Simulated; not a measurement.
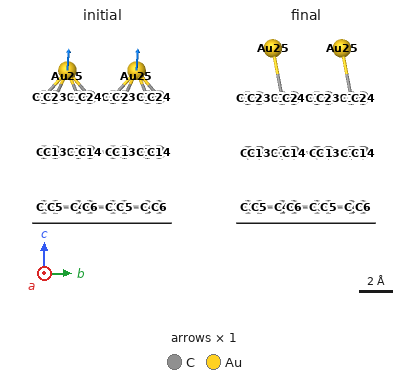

The structure of a slab of composition AuC24 (cut from the Fmmm phase) before (left) and after (right) a constrained relaxation, at one scale. The blue arrows give the displacements, at their true length.

The picture is a ball-and-stick view of the 1 × 2 repeat of the cell, outlined in the plane, without the vacuum (origin shifted), seen along the a axis.

Case: Au put near a hollow C-C site. The slab is the (0 0 1) face of C with Au on it. 8 atoms are held fixed.

Computed with DFT PBE+D3(BJ), scalar-relativistic, plane waves, PAW. (plane-wave cutoff 420 eV; k-point mesh 6 × 6 × 1; occupations gaussian; smearing width 0.05 eV; collinear spin; dipole correction; atoms relaxed in a fixed cell; force threshold 0.02 eV/Å; at most 70 steps)

### Describe what moved and what it gained.

The run was cut off at its time limit before the relaxation converged, so the last structure is only a point on the way. Over 7 geometry steps the energy falls by 2.874 eV per cell of the calculation. The largest force component goes from 9.2 to 0.026 eV/Å. The atom that moves furthest is the Au atom (1.38 Å at 7° to the normal (+c side)). Largest moves by element: Au 1.38 Å, C 0.06 Å. The cell stays as it was. Near-neighbour distances that change, for instance: Au–C 2.218 → 3.494 Å, Au–C 2.195 → 3.442 Å, Au–C 2.149 → 3.329 Å, Au–C 2.127 → 3.273 Å. Near contacts open, among them: Au–C (2.15 → 3.33 Å), Au–C (2.19 → 3.44 Å), Au–C (2.20 → 3.44 Å), Au–C (2.22 → 3.49 Å). The program noted that the starting moments weren't kept.

Limits of the set-up: the periodic images lie only 4.9 Å apart, so the values are limited by the cell's size.

Timing: the PBE+D3(BJ) relaxation behind this (25 atoms in its input) was stopped at its time limit after 23 min of wall time on 4 threads of Intel Xeon at 2.5 GHz (Skylake/Cascade Lake), with a peak memory of 2.2 GiB. Launch command: `dft run input.yaml --threads 4 --pin off --max-ram 10240MiB --backend cpu --events-out ev --progress --plain --runs-dir out`. The host was shared with other jobs. The program was a development build.
